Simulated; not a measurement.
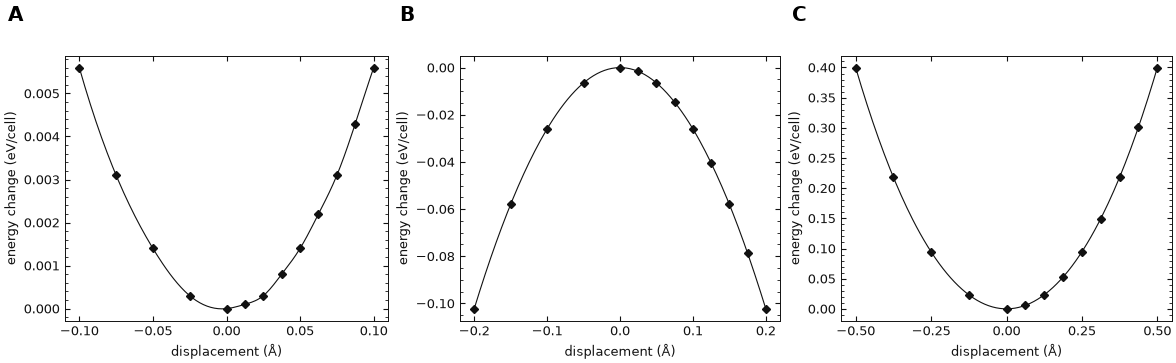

Each panel shows the energy change against displacement for one of these solids: CsO, Immm (No. 71), 26.1 Å³/atom, moved element Cs, direction [0.0, 0.0, 1.0]; HBr, Fmmm (No. 69), 23.7 Å³/atom, moved element Br, direction [1.0, 0.0, 0.0]; RbCaH₃, Pm-3m (No. 221), 18.8 Å³/atom, moved element Rb, direction [0.57735, 0.57735, 0.57735].

How it was computed, with an electronic-structure code: all atoms of one element of a crystal moved along a line, all else fixed, by plane-wave density functional theory with PAW datasets, free energies less that of the undisturbed cell, pressure positive in compression; scalar-relativistic. Level: r2SCAN, no spin polarisation.

> Which panel belongs to which solid?

A is RbCaH₃ (energy change from 0.0000 eV/cell to 0.0056 eV/cell); B is HBr (energy change from −0.1023 eV/cell to 0.0000 eV/cell); C is CsO (energy change from 0.0000 eV/cell to 0.3998 eV/cell).

For CsO, limits of the calculation: reference crystal is not relaxed.

For HBr, limits of the calculation: reference crystal is not relaxed.

For RbCaH₃, limits of the calculation: reference crystal is not relaxed.

Run times: 26 of the runs behind this (r2SCAN single point; inputs of 2 to 5 atoms) needed 6.3 to 53 s of wall time each (median 37 s), on one thread of Arm Neoverse V1. The hosts were shared, so the times are rough. The program was a development build.
